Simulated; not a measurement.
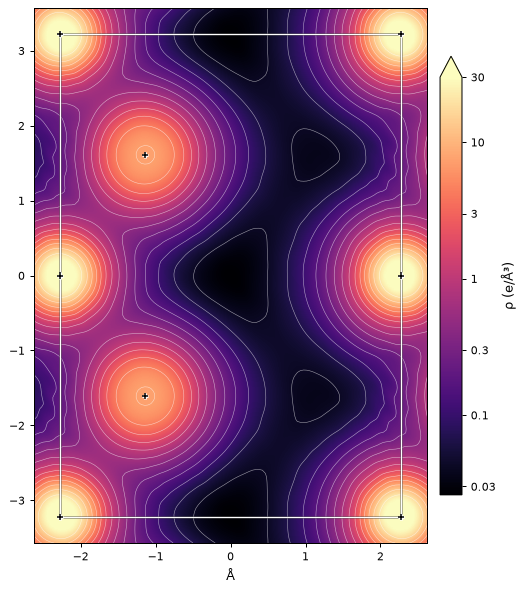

The valence electron density on a plane through atoms (crosses mark nuclei in the plane).

Theory: DFT, PBE, plane waves, PAW.

Candidates:
A. TlBiSe2, a = 4.23 Å, b = 4.23 Å, c = 22.54 Å, α = 90.00°, β = 90.00°, γ = 120.00°. Space group R-3m; started from the I-III-VI2 or I-V-VI2 ordering on rocksalt lattice prototype, which need not be the ambient phase; changed on purpose from its base cell (hydrostatic strain -1.2%); computed pressure about 3 GPa in this cell.
B. CsI, a = 7.61 Å, b = 7.61 Å, c = 7.61 Å, α = 90.00°, β = 90.00°, γ = 90.00°. Space group Fm-3m; started from the rocksalt prototype, which need not be the ambient phase; changed on purpose from its base cell (hydrostatic strain -2.3%).
C. ZnO, a = 4.55 Å, b = 4.55 Å, c = 4.55 Å, α = 90.00°, β = 90.00°, γ = 90.00°. Space group F-43m; started from the measured structure prototype, which need not be the ambient phase; computed pressure about 6 GPa in this cell.

### Which system is this?

Candidate C: ZnO on the (011) plane of the conventional cell, which holds Zn and O. Zn–O (1.97 Å): ρ is about 0.6 e/Å³ halfway.

Time and hardware: 3 timed runs behind this (PBE single point; inputs of 2 to 4 atoms) took 0.47 to 7.7 s of wall time each, on 4 threads of Arm Neoverse V1 (where recorded). Launch command: `dft run input.yaml --threads 4 --pin off --max-ram 3686MiB --backend cpu --events-out ev --progress --plain --runs-dir out`. Some hosts were shared, and the program was a development build.
